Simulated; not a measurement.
## Mending a single-point calculation on HfO$_{2}$

System: HfO$_{2}$ (I4/mmm, 3 atoms in the cell).
Method of the first run: DFT, PBE, plane waves, PAW, no spin polarisation.

The structure derives from an entry of the Crystallography Open Database. Some settings of this run were made unusual or wrong on purpose. Text and figures count atoms from 1; the logs count them from 0 in places.

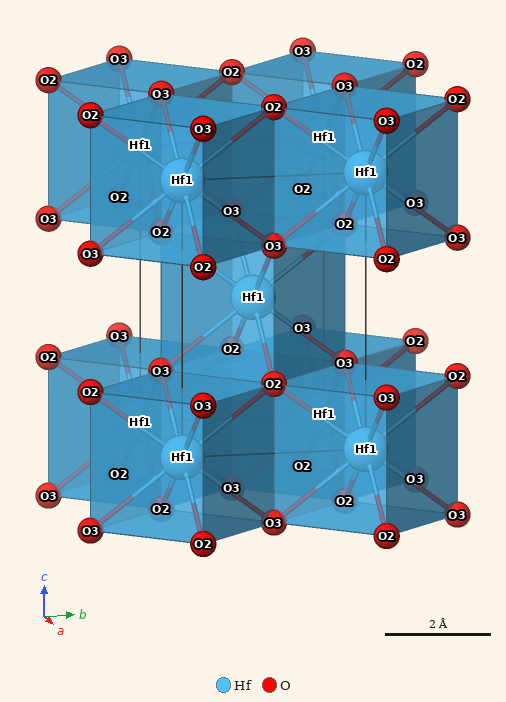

Fig. 1: The input geometry (polyhedral view of the cell 2 times as large as that of the calculation, set on its symmetry axes, seen slightly off an axis; polyhedra are completed across the faces of the cell; atoms are numbered from 1 in the order of the input).

**Input file, the first run**
```yaml
crystal:
  lattice:
    - [0.0, 2.5488057606, 2.5488057606]
    - [2.7017341062, 0.0, 2.5488057606]
    - [2.7017341062, 2.5488057606, 0.0]
  atoms:
    - { symbol: Hf, position: [0.0, 0.0, 0.0] }
    - { symbol: O, position: [0.25, 0.25, 0.25] }
    - { symbol: O, position: [0.75, 0.75, 0.75] }
basis:
  ecutwfc: 420
kpoints:
  mp_grid: { grid: [1, 1, 1] }
hamiltonian:
  xc: pbe
scf:
  occupations: { method: gaussian, width: 0.05 }
  max_iter: 75
output:
  forces: true
  eigenvalues: true
  stress: true
```

Launched with:
```bash
dft run input.yaml --threads 1 --pin off --max-ram 2560MiB --backend cpu --events-out ev --progress --plain --runs-dir out
```

Hardware: 1 thread of Intel Xeon @ 2.50GHz (Skylake/Cascade Lake), 32 GiB of memory available, shared host.

**Output, shortened to warnings, some set-up lines, iterations and results (the first run)**
```
Basis set: ecut = 420 eV, 701 PW (Γ), exchange–correlation on 50×50×50 points (8 copies of the dense FFT grid, shifted against one another)
Symmetry: 16 space group operations
k-points: 1
Initial density: superposition of atomic densities (neutral atoms: chi_scale 0, normalization atom), corrected by the library's trained network
[...]
SCF iter   1: F=—  HF=-16861.178656 eV  |F-HF|=—  |Δ(HF+E_count)|=         —  Δρ=3.81e-2  dr2=4.72e-1  ethr=1.77e-3  ⟨swp⟩=5.0  Hψ=81  notcnv=0
SCF iter   2: F=—  HF=-16861.144714 eV  |F-HF|=—  |Δ(HF+E_count)|=   3.39e-2  Δρ=2.30e-2  dr2=1.25e-1  ethr=1.24e-3  ⟨swp⟩=2.0  Hψ=49  notcnv=0
SCF iter   3: F=—  HF=-16861.131022 eV  |F-HF|=—  |Δ(HF+E_count)|=   1.37e-2  Δρ=8.06e-3  dr2=1.75e-2  ethr=3.29e-4  ⟨swp⟩=2.0  Hψ=33  notcnv=0
SCF iter   4: F=—  HF=-16861.137721 eV  |F-HF|=—  |Δ(HF+E_count)|=   6.70e-3  Δρ=1.76e-3  dr2=1.00e-3  ethr=4.60e-5  ⟨swp⟩=2.0  Hψ=39  notcnv=0
SCF iter   5: F=—  HF=-16861.137309 eV  |F-HF|=—  |Δ(HF+E_count)|=   4.12e-4  Δρ=4.34e-4  dr2=2.43e-5  ethr=2.63e-6  ⟨swp⟩=2.0  Hψ=44  notcnv=0
SCF iter   6: F=—  HF=-16861.137374 eV  |F-HF|=—  |Δ(HF+E_count)|=   6.48e-5  Δρ=8.93e-5  dr2=1.42e-6  ethr=6.38e-8  ⟨swp⟩=3.0  Hψ=49  notcnv=0
SCF iter   7: F=-16861.137376 eV  HF=-16861.137376 eV  |F-HF|=1.95e-9  |Δ(HF+E_count)|=   1.87e-6  Δρ=1.53e-5  dr2=3.49e-8  ethr=2.63e-10  ⟨swp⟩=4.0  Hψ=136  notcnv=0
SCF 1 converged in 7 iterations: F = -16861.137376 eV  dr2 = 3.49e-8
SCF converged after 7 iterations
Free energy (F): -16861.137376 eV
Harris-Foulkes:  -16861.137376 eV  (|F-HF|=1.95e-9)
Internal energy: -16861.137376 eV  (E = F + TS)
E sigma→0 (E₀):  -16861.137376 eV
Fermi energy:    16.495661 eV
--- Per-component energies (eV) ---
  E_band       = 4.875399
  E_kinetic    = 765.153815
  E_local      = -5953.974638  (includes V_loc(G=0)·N_el)
  E_nonlocal   = -1148.596517
  E_hartree    = 2713.746546
  E_xc         = -444.704668
  E_vxc        = -451.101833  (∫ρ·V_xc dr)
  E_paw        = -7238.583323  (= ΣΔE_a)
  E_vpaw       = 1365.888243  (= ΣTr[D̂ρ^β])
  E_aug_tail   = 0.005115  (compensation charges beyond the density's cutoff)
  E_ewald      = -5554.183706
  E_smearing   = -0.000000  (= −TS)
  E_closure    = -0.000000  (closes the sum)
  Σ components = -16861.137376   (vs F -16861.137376, Δ=0.00e0)
--- Forces (eV/Å), atoms counted from 1 ---
  atom   1  Hf     0.00000000     0.00000000    -0.00000000
  atom   2  O      0.00000000    -0.00000000    -0.00000000
  atom   3  O      0.00000000     0.00000000     0.00000000
  max |Σ_I F_I| component: 4.19e-24 eV/Å
--- Stress (GPa, compression-positive) ---
      -58.489741      -0.000000       0.000000
       -0.000000     -19.187554       0.000000
        0.000000       0.000000     -19.187554
  P = ⅓ Tr σ = -32.2883 GPa (-322.883 kbar)
```

Question: What should be changed in this input?

Answer: A setting was made wrong on purpose: one k-point for a small cell (`kpoints.mp_grid.grid`). One point cannot sample the zone of a small cell. The program still converged; that alone doesn't make its numbers results for the intended system.

A run of the same system that converges differs from this input as follows (lines with − go, lines with + come):
```diff
-  mp_grid: { grid: [1, 1, 1] }
+  mp_grid: { grid: [8, 8, 8] }
-  max_iter: 75
```

**Output, shortened to warnings, some set-up lines, iterations and results (the second run)**
```
Basis set: ecut = 420 eV, 701 PW (Γ), exchange–correlation on 50×50×50 points (8 copies of the dense FFT grid, shifted against one another)
Symmetry: 16 space group operations
k-points: 59 of 512
Initial density: superposition of atomic densities (neutral atoms: chi_scale 0, normalization atom), corrected by the library's trained network
[...]
SCF iter   1: F=—  HF=-16861.221882 eV  |F-HF|=—  |Δ(HF+E_count)|=         —  Δρ=2.73e-3  dr2=2.10e-3  ethr=1.77e-3  ⟨swp⟩=4.3  Hψ=4938  notcnv=0
SCF iter   2: F=—  HF=-16861.222838 eV  |F-HF|=—  |Δ(HF+E_count)|=   9.56e-4  Δρ=2.23e-3  dr2=1.40e-3  ethr=5.53e-6  ⟨swp⟩=2.0  Hψ=2825  notcnv=0
SCF iter   3: F=—  HF=-16861.222560 eV  |F-HF|=—  |Δ(HF+E_count)|=   2.78e-4  Δρ=6.93e-4  dr2=6.81e-5  ethr=3.69e-6  ⟨swp⟩=2.1  Hψ=1959  notcnv=0
SCF iter   4: F=—  HF=-16861.222819 eV  |F-HF|=—  |Δ(HF+E_count)|=   2.59e-4  Δρ=1.51e-4  dr2=6.43e-6  ethr=1.79e-7  ⟨swp⟩=2.0  Hψ=2421  notcnv=0
SCF iter   5: F=—  HF=-16861.222819 eV  |F-HF|=—  |Δ(HF+E_count)|=   1.49e-7  Δρ=4.56e-5  dr2=4.05e-7  ethr=1.69e-8  ⟨swp⟩=2.1  Hψ=2212  notcnv=0
SCF iter   6: F=-16861.222819 eV  HF=-16861.222819 eV  |F-HF|=5.32e-8  |Δ(HF+E_count)|=   6.64e-8  Δρ=1.42e-5  dr2=3.79e-8  ethr=2.63e-10  ⟨swp⟩=5.7  Hψ=6207  notcnv=0
SCF 1 converged in 6 iterations: F = -16861.222819 eV  dr2 = 3.79e-8
SCF converged after 6 iterations
Free energy (F): -16861.222819 eV
Harris-Foulkes:  -16861.222819 eV  (|F-HF|=5.32e-8)
Internal energy: -16861.222819 eV  (E = F + TS)
E sigma→0 (E₀):  -16861.222819 eV
Fermi energy:    16.336741 eV
--- Per-component energies (eV) ---
  E_band       = -6.333141
  E_kinetic    = 765.592163
  E_local      = -5945.229183  (includes V_loc(G=0)·N_el)
  E_nonlocal   = -1148.166801
  E_hartree    = 2708.088180
  E_xc         = -446.137309
  E_vxc        = -452.650808  (∫ρ·V_xc dr)
  E_paw        = -7241.191078  (= ΣΔE_a)
  E_vpaw       = 1357.924079  (= ΣTr[D̂ρ^β])
  E_aug_tail   = 0.004916  (compensation charges beyond the density's cutoff)
  E_ewald      = -5554.183706
  E_smearing   = -0.000000  (= −TS)
  E_closure    = 0.000000  (closes the sum)
  Σ components = -16861.222819   (vs F -16861.222819, Δ=0.00e0)
--- Forces (eV/Å), atoms counted from 1 ---
  atom   1  Hf     0.00000000     0.00000000    -0.00000000
  atom   2  O      0.00000000     0.00000000    -0.00000000
  atom   3  O     -0.00000000    -0.00000000     0.00000000
  max |Σ_I F_I| component: 4.34e-19 eV/Å
--- Stress (GPa, compression-positive) ---
      -29.029220       0.000000       0.000000
        0.000000      -4.311900      -0.000000
        0.000000      -0.000000      -4.311900
  P = ⅓ Tr σ = -12.5510 GPa (-125.510 kbar)
```

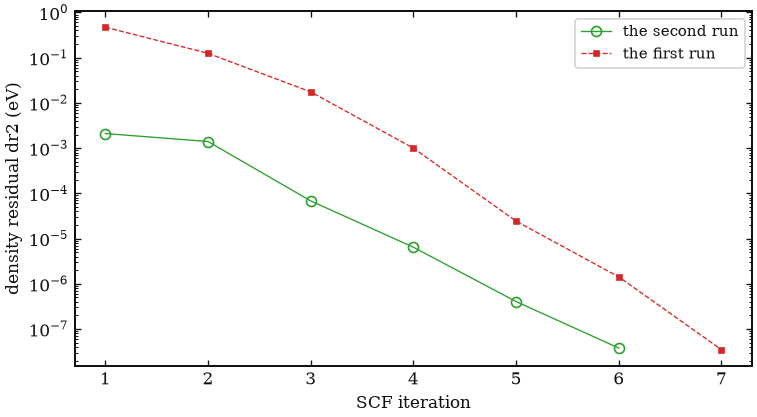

Fig. 2: Convergence of the two runs: density residual dr2 against the SCF iteration. The second run takes 6 iterations in all, and the first run takes 7.

**The two runs side by side**

```tsv
quantity	the first run	the second run
outcome	converged	converged
free energy per atom (eV)	−5620.3791	−5620.4076
gap on the mesh (eV)	3.20	3.04
pressure (GPa)	−32.29	−12.55
largest force (eV/Å)	0.000	0.000
SCF iterations	7	6
irreducible k-points	1	59
plane waves at Γ	701	701
wall time (shared host)	0.65 s	2.5 s
```

The free energy of the second run is 28.5 meV per atom lower, which comes mainly from the change of mesh; a solver setting shouldn't move a converged energy. The gap on the mesh goes from 3.20 to 3.04 eV. The pressure goes from −32.29 to −12.55 GPa. The SCF takes 6 iterations against 7. The irreducible k-points go from 1 to 59.

Notes on the second run: Spin–orbit coupling is left out, which matters for Hf.
